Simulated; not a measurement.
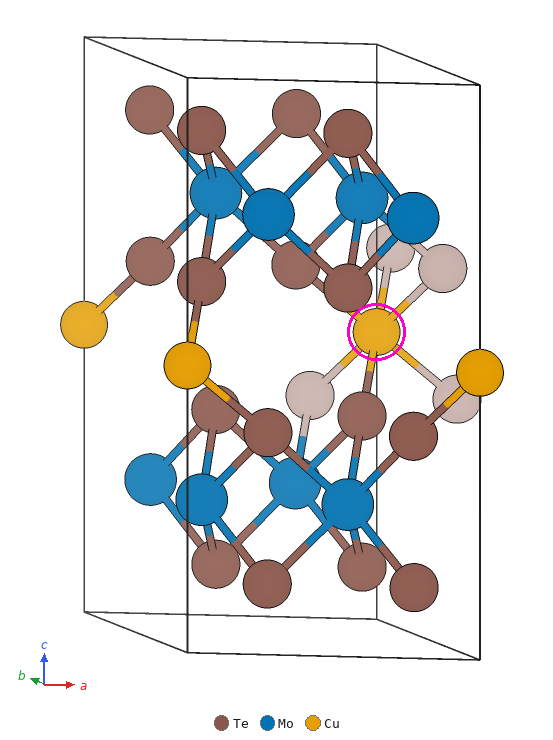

Ball-and-stick model, viewed slightly off an axis. The edges of the simulation cell are marked. The neighbours of the ringed atom that lie outside the box are added in fainter colours.

Unit-cell dimensions: a = 6.99 Å, b = 6.99 Å, c = 13.70 Å, α = 90.00°, β = 90.00°, γ = 120.00°.

Sticks mark Cu–Te up to 3.34 Å, Mo–Te up to 3.41 Å (cut-off distances).

The composition is CuTe₁₆Mo₈.

### What surrounds each Mo atom?

Each Mo has six Te in a trigonal prismatic arrangement at about 2.7 Å.

### Give the element and the coordination of the marked atom.

It is the only copper atom in the cell, bonded to six Te in a distorted octahedral arrangement at about 2.6 Å.

### Does the bonding give isolated units, chains, sheets or a framework?

The contacts within bonding distance build CuTe16Mo8 layers parallel to (001).

The initial geometry was a structure listed in the Materials Project, repeated into a supercell with a point defect put in. The atoms were relaxed in a fixed cell with DFT PBE+D3(BJ), scalar-relativistic, plane waves, PAW.

Run time: the PBE+D3(BJ) relaxation behind this (25 atoms in its input) needed 6.8 min of wall time on 4 threads of Intel Xeon Platinum 8259CL (Skylake/Cascade Lake), with a peak memory of 3.8 GiB. The host was shared with other jobs. The program was a development build.
